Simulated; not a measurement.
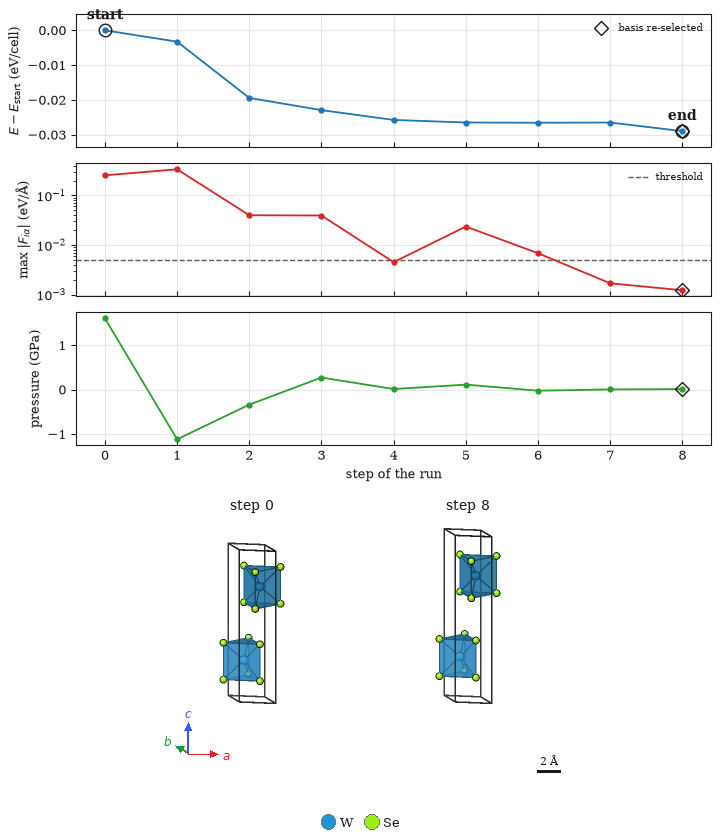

First and last geometry of a relaxation of solid WSe₂ (set up in P6_3/mmc), with the history of the run. Style: polyhedral. Shown: the cell of the calculation, slightly off an axis.

Method: DFT PBE, scalar-relativistic, plane waves, PAW.

Input
```yaml
crystal:
  lattice:
    - [3.3199329218, 0.0, 0.0]
    - [-1.6599664609, 2.8751462491, 0.0]
    - [0.0, 0.0, 13.7371873]
  atoms:
    - { symbol: W, position: [0.66666667, 0.33333333, 0.75] }
    - { symbol: W, position: [0.33333333, 0.66666667, 0.25] }
    - { symbol: Se, position: [0.33333333, 0.66666667, 0.87100079] }
    - { symbol: Se, position: [0.66666667, 0.33333333, 0.37100079] }
    - { symbol: Se, position: [0.33333333, 0.66666667, 0.62899921] }
    - { symbol: Se, position: [0.66666667, 0.33333333, 0.12899921] }
basis:
  ecutwfc: 420
kpoints:
  mp_grid: { grid: [12, 12, 2] }
hamiltonian:
  xc: pbe
scf:
  occupations: { method: gaussian, width: 0.02 }
output:
  forces: true
  stress: true
  eigenvalues: true
  write_density: true
  write_potential: true
  elf: true
  volumetric_format: npy
relax:
  adjacent_minimum: "off"
  f_tol: 0.005
  max_steps: 80
  cell: { stress_tol: 0.05 }
```

Run as
```bash
dft run input.yaml --threads 4 --pin off --max-ram 10240MiB --backend cpu --events-out ev --progress --plain --runs-dir out
```

What do the curves and the structures tell?

It converged. The largest moves relative to the cell, 0.14 Å, are those of Se3, Se4, Se5 and Se6. Se6 goes along +c. W stays in place. The drawn cell changes as follows: a = b 3.320 → 3.321 Å (0.0 %), c 13.737 → 15.044 Å (+9.5 %); the volume changes by +9.6 %. Among the contacts that change: W1–Se3 2.537 → 2.548 Å. The space group stays P6_3/mmc (No. 194). Over 7 accepted moves (8 points after the start) the energy falls by 28.9 meV per cell of the calculation. The largest force component goes from 0.26 to 0.0012 eV/Å. Pressure: 1.61 GPa at the start and 0.01 GPa at the end. The SCF was repeated once at an unchanged geometry on a basis and grid sized afresh for the cell, which shifted the energy by 2.5 meV per cell of the calculation at most. Cost: 72 s on 4 threads of Arm Neoverse N1 (shared host), peak memory 0.65 GiB.

Limits of the set-up: without a dispersion correction the spacing of layers or molecules that only dispersion holds together is unreliable.
